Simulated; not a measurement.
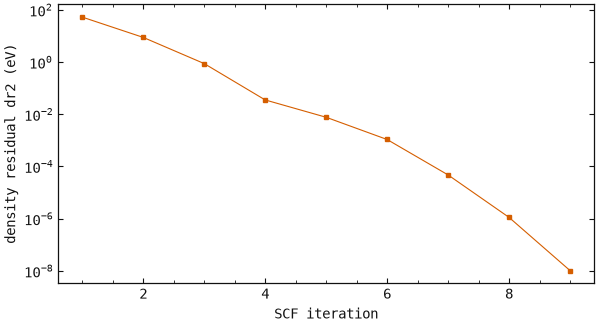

The plot shows the SCF iterations of a calculation: density residual dr2. The starting density is a sum of atomic densities corrected by a trained network.

NbN (2 atoms in the cell, total charge +6), run with an electronic-structure code.

```
crystal:
  lattice:
    - [0.0, 2.24910798, 2.24910798]
    - [2.24910798, 0.0, 2.24910798]
    - [2.24910798, 2.24910798, 0.0]
  atoms:
    - { symbol: Nb, position: [0.5, 0.5, 0.5] }
    - { symbol: "N", position: [0.0, 0.0, 0.0] }
basis:
  ecutwfc: 500
kpoints:
  mp_grid: { grid: [16, 16, 16] }
hamiltonian:
  xc: r2scan
scf:
  occupations: { method: gaussian, width: 0.1 }
  max_iter: 100
output:
  forces: true
  eigenvalues: true
  stress: true
total_charge: 6
```

Command:
```bash
dft run input.yaml --threads 1 --pin off --max-ram 2560MiB --backend cpu --events-out ev --progress --plain --runs-dir out
```

Q: Did the calculation converge?

A: Converged, in 9 iterations. The residual falls at every step.

Q: Read the residual at the first and at the last step drawn.

A: It starts near 50 and ends near 10⁻⁸ eV.

Q: Is anything amiss with this input?

A: The input holds a fault (a charge that the system can't hold). The SCF closed all the same, which doesn't make the results meaningful for the real system.

Timing: the run behind this (2 atoms in its input) took 4.3 s of wall time on one thread of AMD EPYC 7R43 (Zen 3), with a peak memory of 0.45 GiB. The host was shared, so the time is rough. The program was a development build.
